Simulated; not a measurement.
**Geometry relaxation, with input and output: Ga2S3 (part 2 of 2)**

The same run, continued: Ga2S3 (Cc, 10 atoms in the cell); DFT, r2SCAN+rVV10, plane waves, PAW, no spin polarisation; cutoff 500 eV, 4×4×4 k-mesh, Fermi–Dirac smearing of 0.03 eV. The structure derives from a Materials Project entry. The geometry comes from this level: PBEsol.

Geometry of the input (Å; fractional positions):
```
5.5625  -3.1979  -0.0033
5.5625  3.1979  -0.0033
-3.6041  0.0000  6.0039
Ga 0.7307  0.8638  0.3800
Ga 0.8638  0.7307  0.8800
Ga 0.3597  0.5531  0.3713
Ga 0.5531  0.3597  0.8713
S  0.7553  0.5635  0.4948
S  0.5635  0.7553  0.9948
S  0.4068  0.2387  0.4866
S  0.2387  0.4068  0.9866
S  0.9159  0.0906  0.0183
S  0.0906  0.9159  0.5183
```

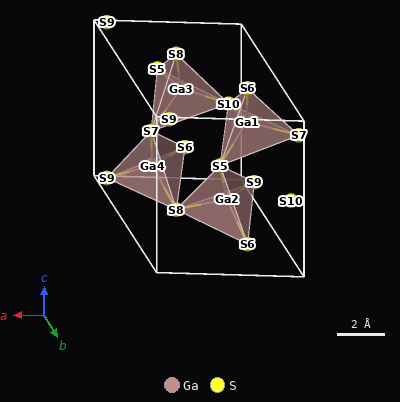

*The geometry at step 3 of the log (polyhedral view of the reduced cell, seen at an oblique angle; polyhedra are completed across the faces of the cell; atoms are numbered from 1 in the order of the input).*

### Output, continued
```
  k-point 1: bands = ["-10.0798", "-10.0649", "-10.0563", "-10.0116", "-9.9407", "-9.8352", "-9.7637", "-9.7524", "-9.7410", "-9.7375", "-9.7118", "-9.6990", "-9.6558", "-9.6477", "-9.6430", "-9.6404", "-9.6373", "-9.6339", "-9.6262", "-9.6221", "-9.0515", "-7.8037", "-7.2279", "-7.2248", "-6.5321", "-6.4828", "-1.7023", "-1.6442", "-1.0297", "0.5733", "1.0121", "1.1364", "1.4406", "1.8264", "1.9686", "2.1950", "2.5363", "2.9866", "3.7131", "4.0474", "4.3552", "4.3831", "4.8049", "5.1129", "8.3845", "8.5370", "9.1478", "9.3136", "9.5984", "10.7496", "11.0325", "11.4360", "11.6328", "11.9455"]
  k-point 2: bands = ["-10.0697", "-10.0697", "-10.0347", "-10.0347", "-9.9110", "-9.9110", "-9.7574", "-9.7574", "-9.7415", "-9.7415", "-9.7042", "-9.7042", "-9.6539", "-9.6539", "-9.6381", "-9.6381", "-9.6368", "-9.6368", "-9.6227", "-9.6227", "-8.4839", "-8.4839", "-7.2323", "-7.2323", "-6.4977", "-6.4977", "-1.5263", "-1.5263", "0.2226", "0.2226", "0.6557", "0.6557", "1.7106", "1.7106", "2.1150", "2.1150", "2.5227", "2.5227", "3.6562", "3.6562", "4.2688", "4.2688", "4.8212", "4.8212", "8.8554", "8.8554", "9.4235", "9.4235", "10.0555", "10.0555", "11.4952", "11.4952", "11.8078", "11.8078"]
  k-point 23: bands = ["-10.0787", "-10.0787", "-10.0165", "-10.0165", "-9.9342", "-9.9342", "-9.7472", "-9.7472", "-9.7298", "-9.7298", "-9.7111", "-9.7111", "-9.6567", "-9.6567", "-9.6470", "-9.6470", "-9.6298", "-9.6298", "-9.6217", "-9.6217", "-8.3299", "-8.3299", "-7.3518", "-7.3518", "-6.6182", "-6.6182", "-1.6294", "-1.6294", "-0.1672", "-0.1672", "1.0491", "1.0491", "2.0807", "2.0807", "2.4570", "2.4570", "3.0145", "3.0145", "3.5820", "3.5820", "3.9386", "3.9386", "4.8290", "4.8290", "8.3545", "8.3545", "9.1884", "9.1884", "9.8590", "9.8590", "10.6020", "10.6020", "11.0585", "11.0585"]
--- Relaxed structure (3 steps of the walk, 3 accepted, 1 SCFs on fresh bases) ---
  F+E_penalty+E_count = -20595.99576064 eV   max|allowed force component| = 9.707e-3 eV/Å   (the final SCF, on the basis selected at the relaxed cell)
  cell:  # Å, volume = 214.3662 Å³
    - [5.561549172197083, -3.200375385626284, -0.0067667613894386094]
    - [5.561549172197083, 3.200375385626284, -0.00676676138943861]
    - [-3.607228339825724, -3.8459305935637222e-19, 6.026234180072024]
  atoms:
    - { symbol: Ga, position: [0.7298129817128076, 0.8643232893020094, 0.3799728323633186] }
    - { symbol: Ga, position: [0.8643232893020092, 0.7298129817128074, 0.8799728323633185] }
    - { symbol: Ga, position: [0.35883313774085634, 0.5531617212943184, 0.37124521983922293] }
    - { symbol: Ga, position: [0.5531617212943184, 0.35883313774085634, 0.8712452198392229] }
    - { symbol: S, position: [0.7527504653734676, 0.5667536438488292, 0.4961603689667871] }
    - { symbol: S, position: [0.5667536438488291, 0.7527504653734675, 0.996160368966787] }
    - { symbol: S, position: [0.40885076504217255, 0.23944693894961339, 0.48826998147467365] }
    - { symbol: S, position: [0.23944693894961327, 0.40885076504217244, 0.9882699814746734] }
    - { symbol: S, position: [0.9150244132947403, 0.08904269344118633, 0.015348597455997851] }
    - { symbol: S, position: [0.0890426934411862, 0.9150244132947402, 0.5153485974559978] }
```

### File rho_z.tsv
```
# z_ang	rho[e/angstrom^3]
# format = dft-planar-average/11
# lattice	5.561549172	-3.200375386	-0.006766761
# lattice	5.561549172	3.200375386	-0.006766761
# lattice	-3.607228340	-0.000000000	6.026234180
# sites	10
# site	31	7.495218489	0.430483478	2.279018130
# site	31	5.691604319	-0.430483478	5.292135220
# site	31	3.732937975	0.621924416	2.231039381
# site	31	1.929323805	-0.621924416	5.244156471
# site	16	5.548723242	-0.595259649	2.981049805
# site	16	3.745109072	0.595259649	5.994166895
# site	16	1.844238244	-0.542155835	2.938042376
# site	16	0.040624074	0.542155835	5.951159466
# site	16	5.528802691	-2.643451565	0.085699960
# site	16	3.725188521	2.643451565	3.098817050
0.000000	3.912271e-1
0.117056	3.680551e-1
0.234112	3.493057e-1
0.351168	3.313269e-1
0.468224	3.102766e-1
0.585280	2.838110e-1
0.702336	2.522031e-1
0.819392	2.179607e-1
0.936448	1.845118e-1
1.053504	1.548524e-1
1.170560	1.308180e-1
1.287616	1.131184e-1
1.404672	1.018735e-1
1.521728	9.729649e-2
1.638784	1.001204e-1
1.755840	1.119921e-1
1.872896	1.367089e-1
1.989952	1.833190e-1
2.107008	2.700914e-1
2.224064	4.217894e-1
2.341120	6.484881e-1
2.458176	9.103910e-1
2.575232	1.110711e0
2.692288	1.156402e0
2.809344	1.040155e0
2.926400	8.446352e-1
3.043456	6.641432e-1
3.160512	5.406026e-1
3.277568	4.670538e-1
3.394624	4.221348e-1
3.511680	3.912271e-1
3.628736	3.680551e-1
3.745792	3.493057e-1
3.862848	3.313269e-1
3.979904	3.102766e-1
4.096960	2.838110e-1
4.214016	2.522031e-1
4.331072	2.179607e-1
4.448128	1.845118e-1
4.565184	1.548524e-1
4.682240	1.308180e-1
4.799296	1.131184e-1
4.916352	1.018735e-1
5.033408	9.729649e-2
5.150464	1.001204e-1
5.267520	1.119921e-1
5.384576	1.367089e-1
5.501633	1.833190e-1
5.618689	2.700914e-1
5.735745	4.217894e-1
5.852801	6.484881e-1
5.969857	9.103910e-1
6.086913	1.110711e0
6.203969	1.156402e0
6.321025	1.040155e0
6.438081	8.446352e-1
6.555137	6.641432e-1
6.672193	5.406026e-1
6.789249	4.670538e-1
6.906305	4.221348e-1
```

### File v_z.tsv
```
# z_ang	v_es[eV]	v_tot[eV]
# format = dft-planar-average/11
# xc	r2scan
# density_cutoff_ev	2500
# datasets	Ga=:simpson_from_first_knot:soft:shift=0	S=:simpson_from_first_knot:soft:shift=0
# lattice	5.561549172	-3.200375386	-0.006766761
# lattice	5.561549172	3.200375386	-0.006766761
# lattice	-3.607228340	-0.000000000	6.026234180
# sites	10
# site	31	7.495218489	0.430483478	2.279018130
# site	31	5.691604319	-0.430483478	5.292135220
# site	31	3.732937975	0.621924416	2.231039381
# site	31	1.929323805	-0.621924416	5.244156471
# site	16	5.548723242	-0.595259649	2.981049805
# site	16	3.745109072	0.595259649	5.994166895
# site	16	1.844238244	-0.542155835	2.938042376
# site	16	0.040624074	0.542155835	5.951159466
# site	16	5.528802691	-2.643451565	0.085699960
# site	16	3.725188521	2.643451565	3.098817050
0.000000	-7.677461e-1	-1.289190e1
0.117056	-1.208646e-1	-1.193237e1
0.234112	6.199391e-1	-1.079433e1
0.351168	1.460054e0	-9.504544e0
0.468224	2.473117e0	-8.021915e0
0.585280	3.695094e0	-6.292000e0
0.702336	5.042300e0	-4.440487e0
0.819392	6.340833e0	-2.631394e0
0.936448	7.411107e0	-1.069005e0
1.053504	8.153926e0	7.290180e-2
1.170560	8.578004e0	8.931468e-1
1.287616	8.741598e0	1.381366e0
1.404672	8.691025e0	1.487753e0
1.521728	8.430761e0	1.370394e0
1.638784	7.962123e0	1.026420e0
1.755840	7.344898e0	3.807806e-1
1.872896	6.671184e0	-5.519371e-1
1.989952	6.010987e0	-1.726857e0
2.107008	5.388928e0	-2.997437e0
2.224064	4.793292e0	-4.240642e0
2.341120	4.188590e0	-5.451290e0
2.458176	3.506380e0	-6.700894e0
2.575232	2.668727e0	-8.071298e0
2.692288	1.658773e0	-9.563749e0
2.809344	5.703373e-1	-1.106049e1
2.926400	-4.193723e-1	-1.236319e1
3.043456	-1.141522e0	-1.330350e1
3.160512	-1.511027e0	-1.379843e1
3.277568	-1.533577e0	-1.387815e1
3.394624	-1.263118e0	-1.357611e1
3.511680	-7.677461e-1	-1.289190e1
3.628736	-1.208646e-1	-1.193237e1
3.745792	6.199391e-1	-1.079433e1
3.862848	1.460054e0	-9.504544e0
3.979904	2.473117e0	-8.021915e0
4.096960	3.695094e0	-6.292000e0
4.214016	5.042300e0	-4.440487e0
4.331072	6.340833e0	-2.631394e0
4.448128	7.411107e0	-1.069005e0
4.565184	8.153926e0	7.290180e-2
4.682240	8.578004e0	8.931468e-1
4.799296	8.741598e0	1.381366e0
4.916352	8.691025e0	1.487753e0
5.033408	8.430761e0	1.370394e0
5.150464	7.962123e0	1.026420e0
5.267520	7.344898e0	3.807806e-1
5.384576	6.671184e0	-5.519371e-1
5.501633	6.010987e0	-1.726857e0
5.618689	5.388928e0	-2.997437e0
5.735745	4.793292e0	-4.240642e0
5.852801	4.188590e0	-5.451290e0
5.969857	3.506380e0	-6.700894e0
6.086913	2.668727e0	-8.071298e0
6.203969	1.658773e0	-9.563749e0
6.321025	5.703373e-1	-1.106049e1
6.438081	-4.193723e-1	-1.236319e1
6.555137	-1.141522e0	-1.330350e1
6.672193	-1.511027e0	-1.379843e1
6.789249	-1.533577e0	-1.387815e1
6.906305	-1.263118e0	-1.357611e1
```

### Trajectory as extended XYZ (Å, eV, eV/Å), 4 frames, from step=1 to step=4
```
10
Lattice="5.5625 -3.1979 -0.0033 5.5625 3.1979 -0.0033 -3.6041 0.0000 6.0039" Properties=species:S:1:pos:R:3:forces:R:3 step=1 energy=-20595.99053 pressure_GPa=-0.21
Ga    7.4999    0.4256    2.2765    0.0211   0.0149   0.0045
Ga    5.6979   -0.4256    5.2785    0.0211  -0.0149   0.0045
Ga    3.7387    0.6185    2.2264   -0.0170   0.0151  -0.0082
Ga    1.9366   -0.6185    5.2284   -0.0170  -0.0151  -0.0082
S     5.5531   -0.6134    2.9661    0.0053   0.0837   0.0349
S     3.7511    0.6134    5.9681    0.0053  -0.0837   0.0349
S     1.8365   -0.5376    2.9193    0.0546  -0.0450   0.0646
S     0.0345    0.5376    5.9212    0.0546   0.0450   0.0646
S     5.5326   -2.6394    0.1065   -0.0640   0.0298  -0.0958
S     3.7305    2.6394    3.1084   -0.0640  -0.0298  -0.0958
10
Lattice="5.5641 -3.2038 -0.0037 5.5641 3.2038 -0.0037 -3.6055 0.0000 6.0412" Properties=species:S:1:pos:R:3:forces:R:3 step=2 energy=-20595.99403 pressure_GPa=-0.23
Ga    7.4991    0.4314    2.2874    0.0072  -0.0099   0.0201
Ga    5.6964   -0.4314    5.3080    0.0072   0.0099   0.0201
Ga    3.7369    0.6198    2.2394   -0.0205   0.0173   0.0175
Ga    1.9342   -0.6198    5.2600   -0.0205  -0.0173   0.0175
S     5.5539   -0.5952    2.9946   -0.0092   0.0078  -0.0045
S     3.7511    0.5952    6.0153   -0.0092  -0.0078  -0.0045
S     1.8483   -0.5454    2.9522    0.0158   0.0138  -0.0277
S     0.0455    0.5454    5.9729    0.0158  -0.0138  -0.0277
S     5.5284   -2.6437    0.0844    0.0067   0.0014  -0.0053
S     3.7256    2.6437    3.1050    0.0067  -0.0014  -0.0053
10
Lattice="5.5615 -3.2004 -0.0068 5.5615 3.2004 -0.0068 -3.6072 0.0000 6.0262" Properties=species:S:1:pos:R:3:forces:R:3 step=3 energy=-20595.99554 pressure_GPa=-0.01
Ga    7.4952    0.4305    2.2790   -0.0034  -0.0006   0.0085
Ga    5.6916   -0.4305    5.2921   -0.0034   0.0006   0.0085
Ga    3.7329    0.6219    2.2310   -0.0097   0.0025   0.0078
Ga    1.9293   -0.6219    5.2442   -0.0097  -0.0025   0.0078
S     5.5487   -0.5953    2.9811    0.0019   0.0060  -0.0016
S     3.7451    0.5953    5.9942    0.0019  -0.0060  -0.0016
S     1.8442   -0.5422    2.9380    0.0041   0.0059  -0.0073
S     0.0406    0.5422    5.9512    0.0041  -0.0059  -0.0073
S     5.5288   -2.6435    0.0857    0.0070  -0.0004  -0.0075
S     3.7252    2.6435    3.0988    0.0070   0.0004  -0.0075
10
Lattice="5.5615 -3.2004 -0.0068 5.5615 3.2004 -0.0068 -3.6072 0.0000 6.0262" Properties=species:S:1:pos:R:3:forces:R:3 step=4 energy=-20595.99576 pressure_GPa=-0.01
Ga    7.4952    0.4305    2.2790   -0.0033  -0.0006   0.0085
Ga    5.6916   -0.4305    5.2921   -0.0033   0.0006   0.0085
Ga    3.7329    0.6219    2.2310   -0.0097   0.0026   0.0078
Ga    1.9293   -0.6219    5.2442   -0.0097  -0.0026   0.0078
S     5.5487   -0.5953    2.9811    0.0019   0.0060  -0.0016
S     3.7451    0.5953    5.9942    0.0019  -0.0060  -0.0016
S     1.8442   -0.5422    2.9380    0.0041   0.0059  -0.0073
S     0.0406    0.5422    5.9512    0.0041  -0.0059  -0.0073
S     5.5288   -2.6435    0.0857    0.0070  -0.0004  -0.0074
S     3.7252    2.6435    3.0988    0.0070   0.0004  -0.0074
```

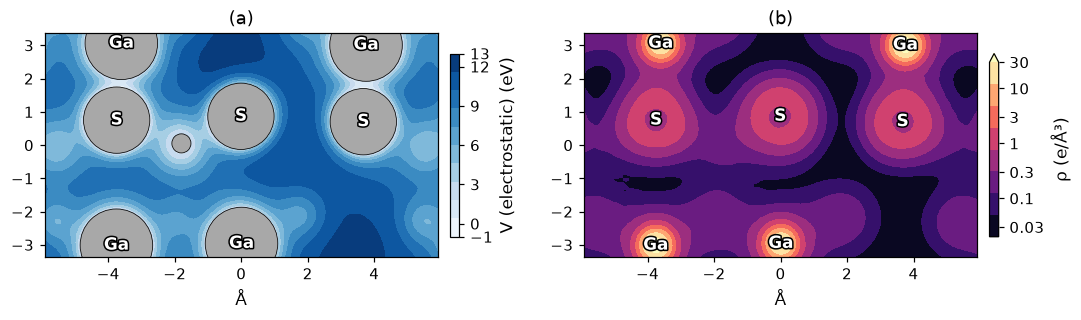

*(a) electrostatic potential (local pseudopotential plus Hartree) felt by an electron; (b) valence pseudo-density on the (010) plane of the conventional cell. Grey discs, where drawn, cover atomic cores.*

Ga–S (2.32 Å): ρ at the midpoint is about 0.58 e/Å³. Away from the nuclei the density in this plane falls to 0.02 e/Å³ at its lowest. Outside the cores the potential energy rises away from the atoms and is highest about 2.0 Å from the nearest atoms; outside the discs it spans about 13 eV, and its zero is arbitrary. In a PAW calculation such maps are meaningful between the atoms, not at the nuclei.

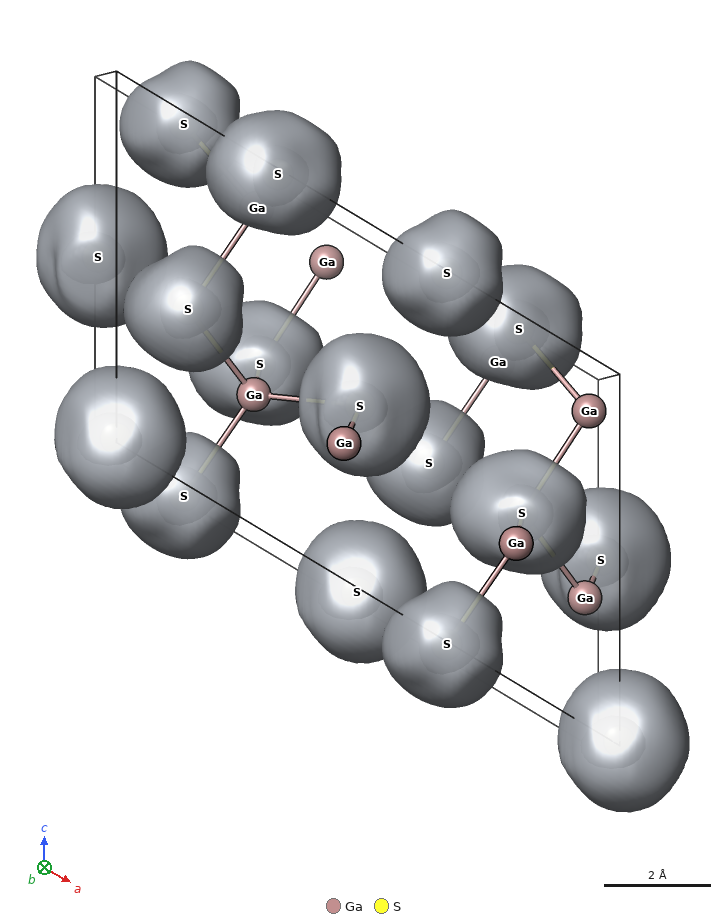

*Isosurface of the ELF at 0.7 (grey), seen at an oblique angle. Core shells and regions of very low density are left out. Sticks mark near contacts. The outline is the cell set on symmetry axes.*

Values along some short contacts: Ga–S (2.20 Å): the ELF is about 0.70 at the midpoint. Ga–S (2.31 Å): the ELF is about 0.70 at the midpoint.

### Results in brief

```tsv
quantity	value
outcome	converged
space group (tolerance 0.01 Å)	Cc (9)
electrons treated	88
free energy	−20595.9958 eV
Fermi energy	6.611 eV
gap on the k-point mesh	2.34 eV
pressure	−0.01 GPa
final volume	214.37 Å³
largest force (length of the vector) at the end	0.013 eV/Å
final cell	a = 6.417 Å, b = 6.417 Å, c = 7.023 Å, α = 116.49°, β = 116.49°, γ = 59.84°
hardware	4 threads of Arm Neoverse V2, 24 GiB of memory available, shared host
wall time	73 s (CPU time 4.8 min)
peak memory	1.4 GiB
```
